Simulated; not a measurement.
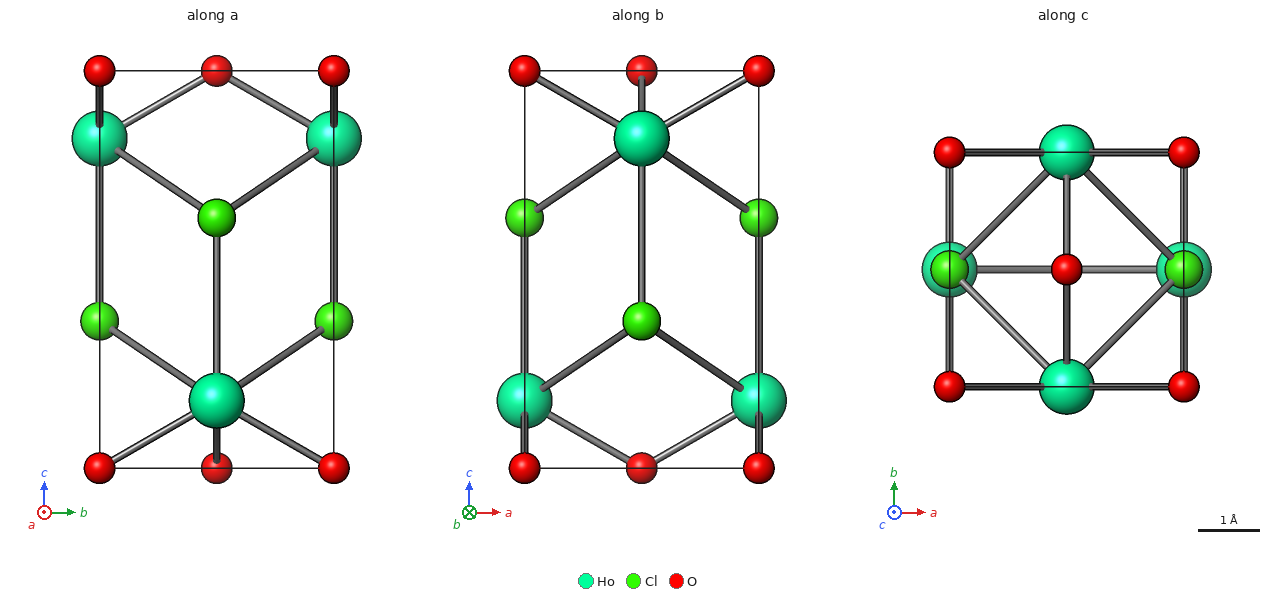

Drawn in the ball-and-stick manner and seen along the a axis, along the b axis and along the c axis. The outline marks the conventional unit cell.

Size of the cell: a = 3.89 Å, b = 3.89 Å, c = 6.60 Å, α = 90.00°, β = 90.00°, γ = 90.00°.

The composition is HoClO.

Space group?

P4/nmm (No. 129), with Ho on 2c, Cl on 2c and O on 2a.

Name the structure type.

PbFCl type.

Is the bonded network molecular, chain-like, layered or three-dimensional?

The bonds build a three-dimensional framework.

It goes back to a structure as deposited in the Crystallography Open Database. Earlier steps of the study may have refined or changed the cell and positions. The program was used for an electronic-structure calculation on it.

The run behind this (6 atoms in its input) took 13 min (wall time) on 2 threads (processor not recorded). The program was a development build.
